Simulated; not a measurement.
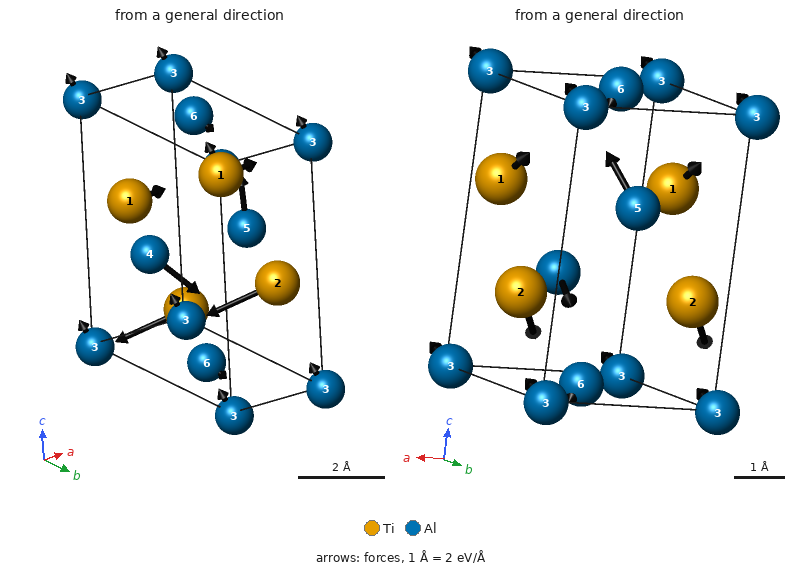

The image is a spheres-only drawing of a crystal, viewed from two general directions. The frame is the cell (the run's own, in a reduced setting); atoms at its boundary are shown with their periodic copies. The arrows are the computed forces on the atoms.

System: TiAl$_{2}$. Level of theory and settings: unnamed code, DFT PBEsol, scalar-relativistic, plane waves, PAW, plane waves up to 420 eV, k-points about 0.20 Å⁻¹ apart, Gaussian smearing of 0.15 eV, no spin polarisation.

> Has this structure been optimised to equilibrium?

No. The atoms still feel forces of up to about 2.7 eV/Å, far above a usual threshold of 0.01 to 0.03 eV/Å.

> Which atom feels the largest force?

Ti2, about 2.7 eV/Å.

The structure comes from a structure as deposited in the Crystallography Open Database. The cell was then strained or its atoms displaced on purpose. The program was used for an electronic-structure calculation on it.

Time and hardware: the PBEsol single point behind this (6 atoms in its input) took 69 s of wall time on 2 threads of Arm Neoverse V1, with a peak memory of 0.93 GiB. The host was shared with other jobs. The program was a development build.
